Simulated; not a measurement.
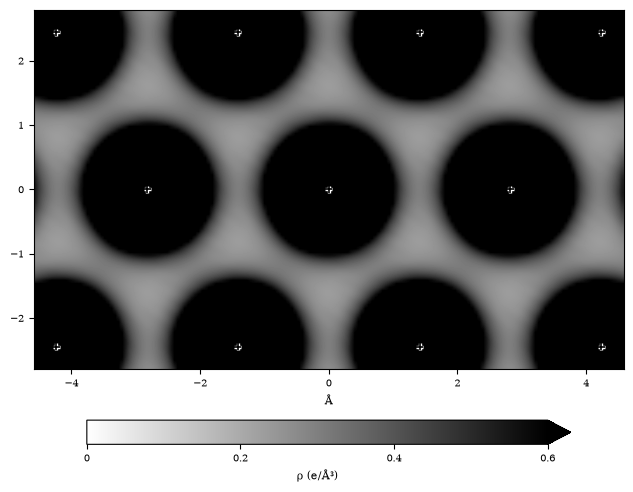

The valence pseudo-density on a plane through atoms (crosses mark nuclei in the plane).

These are results of DFT PBEsol, scalar-relativistic, plane waves, PAW, not measurements.

Candidates:
A. NbP, a = 3.32 Å, b = 3.32 Å, c = 11.29 Å, α = 90.00°, β = 90.00°, γ = 90.00°. Space group I4₁md; a cell that goes back to a database of computed crystals (as listed there, or changed since), not necessarily the ambient phase.
B. Rh, a = 2.82 Å, b = 2.82 Å, c = 7.83 Å, α = 90.00°, β = 90.00°, γ = 120.00°. Space group P6₃/mmc; a cell that goes back to a database of computed crystals (as listed there, or changed since), not necessarily the ambient phase; computed pressure about 9 GPa in this cell; computed without spin polarisation.

> Which candidate gave the map?

Candidate B: Rh on the (001) plane of the conventional cell, which holds Rh. Rh–Rh (2.82 Å): ρ at the midpoint is about 0.3 e/Å³.

Run times: of two timed runs behind this (PBEsol single point; inputs of 4 atoms), the shorter took 55 s of wall time and the longer 10 min, on one thread of Intel Xeon at 2.5 GHz (Skylake/Cascade Lake). The hosts were shared, and the program was a development build.
